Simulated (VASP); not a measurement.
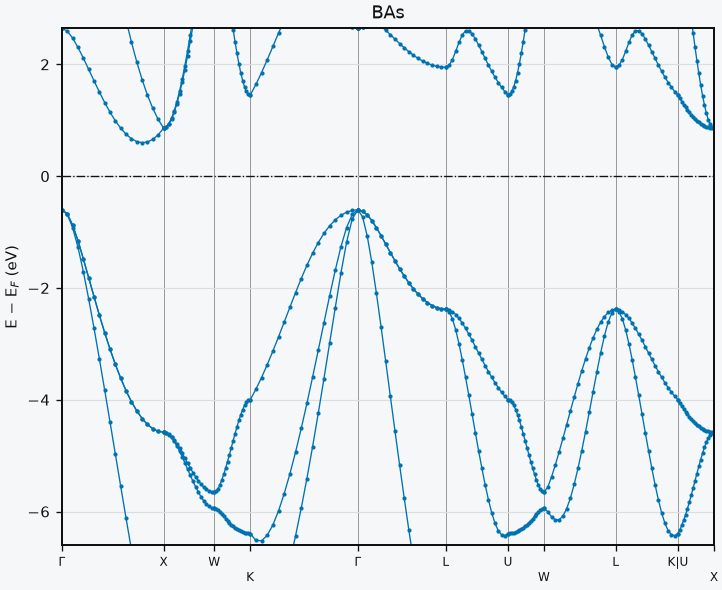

Band structure. Energies are counted from the Fermi level, put mid-gap where there is a gap.

Input of the run:

INCAR:
```
PREC = Accurate
ENCUT = 520
EDIFF = 1E-7
ISMEAR = 0
SIGMA = 0.02
LREAL = F
LASPH = T
NELM = 60
ALGO = Normal
ISIF = 2
LWAVE = F
LCHARG = F
GGA = PE
```

KPOINTS:
```
Automatic mesh
0
Gamma
  9 9 9
```

POSCAR:
```
BAs                                     
1.0
   -0.0000000000      2.4081517175      2.4081517175
    2.4081517175     -0.0000000000      2.4081517175
    2.4081517175      2.4081517175      0.0000000000
  B               As            
     1     1
Direct
     0.0000000000000000    0.0000000000000000    0.0000000000000000
     0.7500000000000000    0.7500000000000000    0.7500000000000000
```

KPOINTS_OPT:
```
path GXWKGLUWLK,UX
20
line-mode
reciprocal
 0.0000000000  0.0000000000  0.0000000000  G
 0.5000000000  0.0000000000  0.5000000000  X

 0.5000000000  0.0000000000  0.5000000000  X
 0.5000000000  0.2500000000  0.7500000000  W

 0.5000000000  0.2500000000  0.7500000000  W
 0.3750000000  0.3750000000  0.7500000000  K

 0.3750000000  0.3750000000  0.7500000000  K
 0.0000000000  0.0000000000  0.0000000000  G

 0.0000000000  0.0000000000  0.0000000000  G
 0.5000000000  0.5000000000  0.5000000000  L

 0.5000000000  0.5000000000  0.5000000000  L
 0.6250000000  0.2500000000  0.6250000000  U

 0.6250000000  0.2500000000  0.6250000000  U
 0.5000000000  0.2500000000  0.7500000000  W

 0.5000000000  0.2500000000  0.7500000000  W
 0.5000000000  0.5000000000  0.5000000000  L

 0.5000000000  0.5000000000  0.5000000000  L
 0.3750000000  0.3750000000  0.7500000000  K

 0.6250000000  0.2500000000  0.6250000000  U
 0.5000000000  0.0000000000  0.5000000000  X
```

System: zincblende BAs, space group F-43m (No. 216), 2 atoms in the primitive cell.

VASP 6.6.1; PBE, VASP PAW PBE potentials, release 64 (B, As), no spin polarisation, no spin-orbit coupling, 9×9×9 k mesh, 520 eV cutoff, Gaussian smearing of 0.02 eV.

Q: Read off the fundamental gap and say whether it is direct.

A: A semiconductor. The gap along this path is 1.20 eV and indirect, from the valence-band top at Γ to the conduction-band bottom between Γ and X; the smallest direct gap is 3.25 eV, at Γ.

Q: How many bands meet at the valence-band top?

A: Three bands meet at the valence-band top at Γ: it is triply degenerate (spin aside).

Spin-orbit coupling is left out, which matters for As. LDA, GGA and most meta-GGA functionals understate gaps. The cell was derived from a database entry in an earlier step, so it needn't be the measured one.

The PBE band structure behind this (2 atoms in its input) took 16 s of wall time on one MPI rank of Intel Xeon 6975P-C (Granite Rapids). Launch command: `mpirun -np 1 vasp_std > vasp.out`. The host was shared with other jobs.
